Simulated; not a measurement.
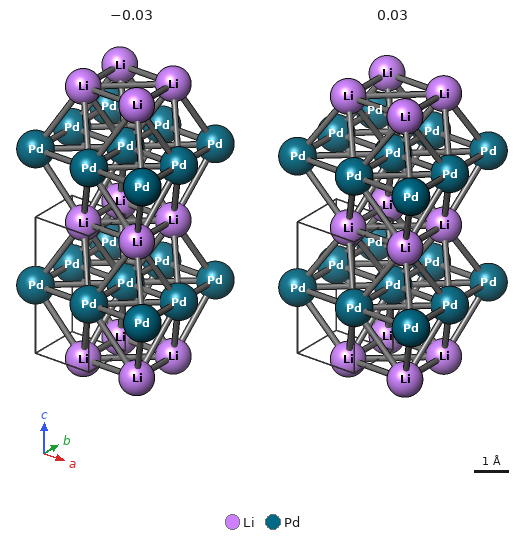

Solid LiPd (set up in P-6m2), under biaxial strain in the a–b plane (c relaxed, atoms fixed by symmetry), with energies (extrapolated to zero smearing) counted from the relaxed crystal, which is the row at zero. The picture shows the first and the last member. The picture is a ball-and-stick view of the cell of the calculation, repeated 2 × 2 × 2 with one cell outlined, seen slightly off an axis.

Computed with an electronic-structure code: DFT PBE, scalar-relativistic, plane waves, PAW. (plane-wave cutoff 420 eV; k-point mesh 18 × 18 × 10; occupations gaussian; smearing width 0.1 eV; no spin polarisation; force threshold 0.008 eV/Å)

```json
{"strain": "−0.03", "energy (meV/atom)": "19.13", "a (Å)": "2.714", "c (Å)": "4.235"}
{"strain": "−0.02", "energy (meV/atom)": "?", "a (Å)": "?", "c (Å)": "?"}
{"strain": "−0.01", "energy (meV/atom)": "1.98", "a (Å)": "2.770", "c (Å)": "4.187"}
{"strain": "0.0", "energy (meV/atom)": "0.00", "a (Å)": "2.798", "c (Å)": "4.162"}
{"strain": "0.01", "energy (meV/atom)": "1.80", "a (Å)": "2.826", "c (Å)": "4.140"}
{"strain": "0.02", "energy (meV/atom)": "6.89", "a (Å)": "2.854", "c (Å)": "4.114"}
{"strain": "0.03", "energy (meV/atom)": "14.54", "a (Å)": "2.882", "c (Å)": "4.085"}
```

**Estimate the missing row from the others, and compare with the calculation.**

A parabola through three neighbouring rows (−0.03, −0.01, 0.0) gives, with Lagrange weights, (0.3333)(19.13) + (1.0000)(1.98) + (−0.3333)(0.00) = 8.36 meV/atom. The calculation gives 8.14 meV/atom (a = 2.742 Å, c = 4.212 Å). The estimate is 0.22 meV/atom too high. From the first member to the last: Li–Li 2.714 → 2.882 Å, Pd–Pd 2.714 → 2.882 Å.

The whole series:

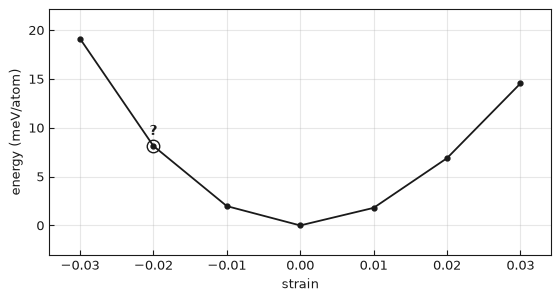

Wall times with 2 atoms in the input, where recorded: PBE single point, 3.3 s; PBE cell relaxation (6 runs), 8.3 to 13 s each. They ran on one thread (processor not recorded). This isn't a like-for-like benchmark. The program was a development build.
